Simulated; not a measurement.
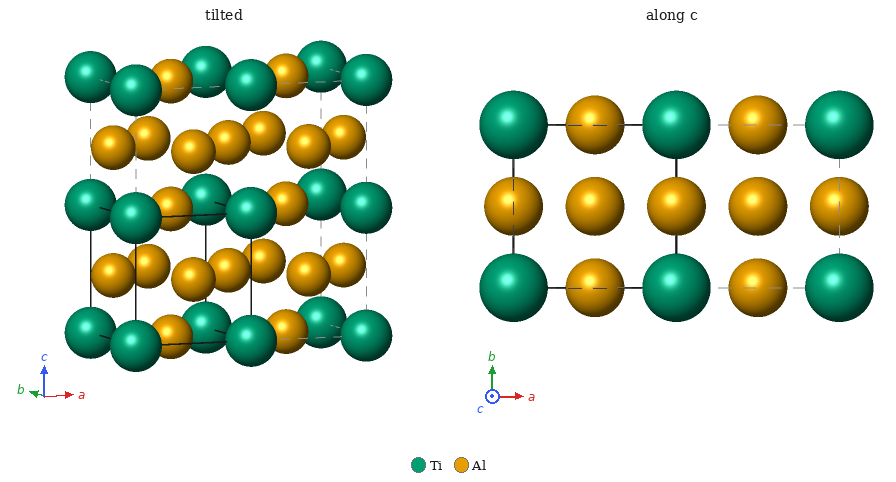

Shown here is a spheres-only view of the crystal, taken slightly off an axis and along the c axis. The solid box is one simulation cell, and 2×1×2 cells are shown.

Input used:
```yaml
crystal:
  lattice:
    - [3.9483448104, 0.0, 0.0]
    - [0.0, 3.9483448104, 0.0]
    - [0.0, 0.0, 4.1062786028]
  atoms:
    - { symbol: Ti, position: [0.0, 0.0, 0.0] }
    - { symbol: Al, position: [0.5, 0.5, 0.0] }
    - { symbol: Al, position: [0.5, 0.0, 0.5] }
    - { symbol: Al, position: [0.0, 0.5, 0.5] }
basis:
  ecutwfc: 420
kpoints:
  mp_grid: { grid: [14, 14, 14] }
hamiltonian:
  xc: pbesol
scf:
  occupations: { method: gaussian, width: 0.1 }
output:
  forces: true
  stress: true
  eigenvalues: true
```
Run as:
```sh
dft run input.yaml --threads 1 --pin off --max-ram 2560MiB --backend cpu --events-out ev --progress --plain --runs-dir out
```

The numbers come from an electronic-structure code, DFT PBEsol, scalar-relativistic, plane waves, PAW, using 420 eV cutoff, a 14×14×14 mesh of k-points, Gaussian smearing of 0.1 eV, no spin polarisation.

Classify it as metallic or gapped, with the value.

Answer. No gap: in this calculation bands cross the Fermi level.

What is the pressure at this volume?

Answer. The computed pressure is -3.9 GPa (stretched: it would shrink). The stress isn't hydrostatic: its largest component is 6.9 GPa in size.

Its origin is a structure listed in the Materials Project. Later steps of the study changed the cell or its atoms. An electronic-structure calculation with the program was run on it.

Run time: the PBEsol single point behind this (4 atoms in its input) took 4.5 s on one thread of AMD EPYC 9R45 (Zen 5), with a peak memory of 0.56 GiB. The host was shared with other jobs. The program was a development build.
